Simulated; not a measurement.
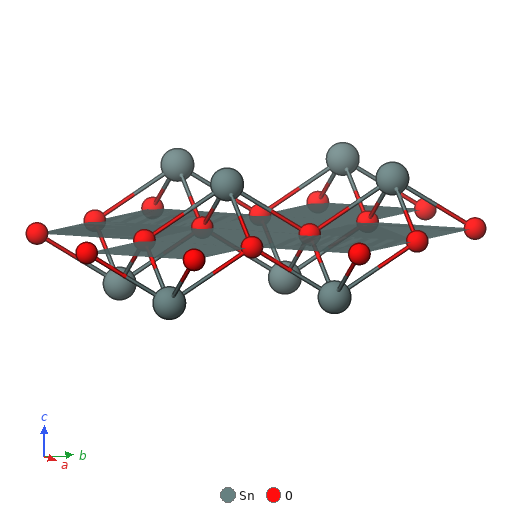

System: SnO (a slab or sheet, periodic in two directions). The picture shows the slab (repeated in the plane, vacuum cut away).

Structure:
```yaml
crystal:
  lattice:
    - [3.82060, 0.00000, 0.00000]
    - [0.00000, 3.82060, 0.00000]
    - [0.00000, 0.00000, 30.63490]
  atoms:
    - { symbol: Sn, position: [0.75000, 0.25000, 0.46142] }
    - { symbol: O, position: [0.25000, 0.25000, 0.50000] }
    - { symbol: O, position: [0.75000, 0.75000, 0.50000] }
    - { symbol: Sn, position: [0.25000, 0.75000, 0.53858] }
```

Input of one of the runs behind the figure:
```
crystal:
  lattice:
    - [3.820559223, -1.44282e-05, 0.0]
    - [1.45033e-05, 3.820559223, 0.0]
    - [0.0, 0.0, 42.0562108187]
  atoms:
    - { symbol: Sn, position: [0.7499972411, 0.2500027589, 0.4045550556] }
    - { symbol: O, position: [0.2499972411, 0.2500027589, 0.4326609246] }
    - { symbol: O, position: [0.7499972411, 0.7500027589, 0.4326609246] }
    - { symbol: Sn, position: [0.2499972411, 0.7500027589, 0.4607667936] }
    - { symbol: Sn, position: [0.2499972411, 0.7500027589, 0.5392332064] }
    - { symbol: O, position: [0.7499972411, 0.7500027589, 0.5673390754] }
    - { symbol: O, position: [0.2499972411, 0.2500027589, 0.5673390754] }
    - { symbol: Sn, position: [0.7499972411, 0.2500027589, 0.5954449444] }
  periodic: [true, true, false]
basis:
  ecutwfc: 420
kpoints:
  mp_grid: { grid: [6, 6, 1] }
  band_path:
    path:
      - [0, 0, 0]
      - [0.5, 0, 0]
      - [0.5, 0.5, 0]
      - [0, 0.5, 0]
      - [0, 0, 0]
      - [0.5, 0.5, 0]
    npoints: 8
hamiltonian:
  xc: pbe
  dispersion: d3bj
scf:
  occupations: { method: gaussian, width: 0.02 }
output:
  forces: true
  stress: true
  eigenvalues: true
  write_density: true
  write_potential: true
  elf: true
  volumetric_format: npy
relax:
  adjacent_minimum: "off"
  f_tol: 0.01
  max_steps: 50
  constraints: [{ sites: [0, 4], fix: xy }]
```

Run as:
```bash
dft run input.yaml --threads 2 --pin off --max-ram 5120MiB --backend cpu --events-out ev --progress --plain --runs-dir out
```

Calculation: two copies of the given sheet stacked at its own cell, the upper one shifted in fractions of a and b and turned or not by 180 degrees, heights relaxed, the binding energy counts from two free sheets, negative where bound, plane waves with PAW datasets, Γ-centred k mesh. Level: PBE with D3(BJ), no spin polarisation.

wave cutoff 420 eV; k mesh 6×6×1; occupations Gaussian; smearing width 0.02 eV; boundary isolated.

Describe the result: the binding energy of the bilayer in each stacking. The cases: shift (0, 0); shift (0.5, 0.5); shift (0.5, 0).

The lowest is shift (0, 0), at −32.39 meV/Å²; the next, shift (0.5, 0), is 20.07 meV/Å² higher. In rising order: shift (0, 0) (−32.39), shift (0.5, 0) (−12.32), shift (0.5, 0.5) (−6.96), in meV/Å². The distance between centres, in Å, is 4.821 for shift (0, 0), 6.836 for shift (0.5, 0.5) and 5.976 for shift (0.5, 0). The gap on sampled points, in eV, is 1.036 for shift (0, 0), 2.508 for shift (0.5, 0.5) and 1.837 for shift (0.5, 0).

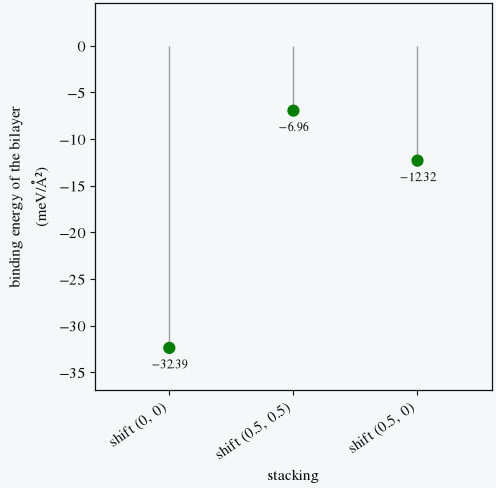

Note: structure snapped to symmetry; symmetry narrowed by constraints; xc potential rough in thin density.

Wall times: PBE+D3(BJ) cell relaxation (4 atoms), 27 s; PBE+D3(BJ) relaxation (3 runs, 8 atoms), 70 to 94 s each. They ran on 2 threads of Intel Xeon 6975P-C (Granite Rapids). This isn't a like-for-like benchmark. The hosts were shared with other jobs. The program was a development build.
